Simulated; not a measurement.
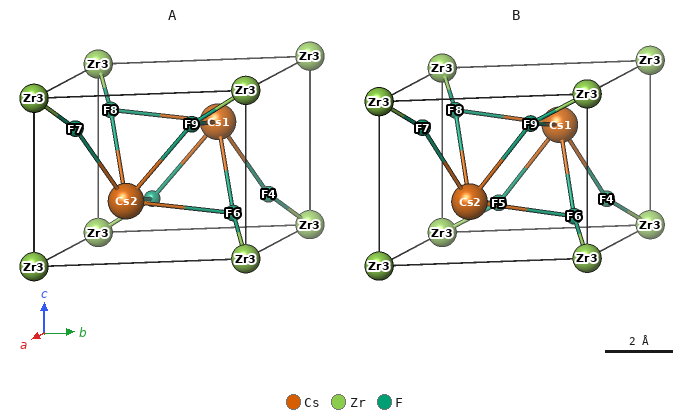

Two geometries of solid Cs₂ZrF₆ (built on the database_164 type) (coarse preliminary run), drawn at one scale. One is the start of a relaxation, the other its converged end. Style: ball-and-stick. Shown: the cell of the calculation, slightly off an axis.

The calculation used DFT PBE, scalar-relativistic, plane waves, PAW. (plane-wave cutoff 420 eV; k-point mesh 3 × 3 × 4; occupations gaussian; smearing width 0.1 eV; no spin polarisation; cell and atoms relaxed; force threshold 0.04 eV/Å; at most 70 steps)

Which one is relaxed?

Answer. Structure A is the relaxed one. Case: structure reported for this formula (P-3m1, No. 164). The largest moves relative to the cell, 0.15 Å, are those of F4, F5, F6, F7, F8 and F9. F5 goes along [−1 −2 2]. Largest moves by element: F 0.15 Å, Cs 0.01 Å. Zr stays in place. The drawn cell changes as follows: a = b 6.410 → 6.525 Å (+1.8 %), c 5.010 → 5.132 Å (+2.4 %); the volume changes by +6.1 %. Among the contacts that change: Cs1–F4 3.183 → 3.393 Å, Cs1–F4 (another image) 3.135 → 3.203 Å, Cs1–F7 3.253 → 3.299 Å. Among the angles between lasting bonds that change: Cs2–F8–Zr3 157.0° → 163.7°, F4–Zr3–F5 98.2° → 92.6°, F4–Zr3–F8 81.8° → 87.4°. The space group stays P-3m1 (No. 164). After 3 accepted moves (5 points after the start) the energy has fallen by 33.2 meV per atom. Largest force component: 0.45 eV/Å at the start, 0.0092 eV/Å at the end. The pressure goes from 1.27 to 0.07 GPa. At 2 points the geometry stayed and the basis and grid were re-selected for the new cell (energy shift of 3.3 meV per atom at most each time). Cost: 9.6 s on 1 thread of AMD EPYC 9R45 (Zen 5), on a shared host, peak memory 0.54 GiB.
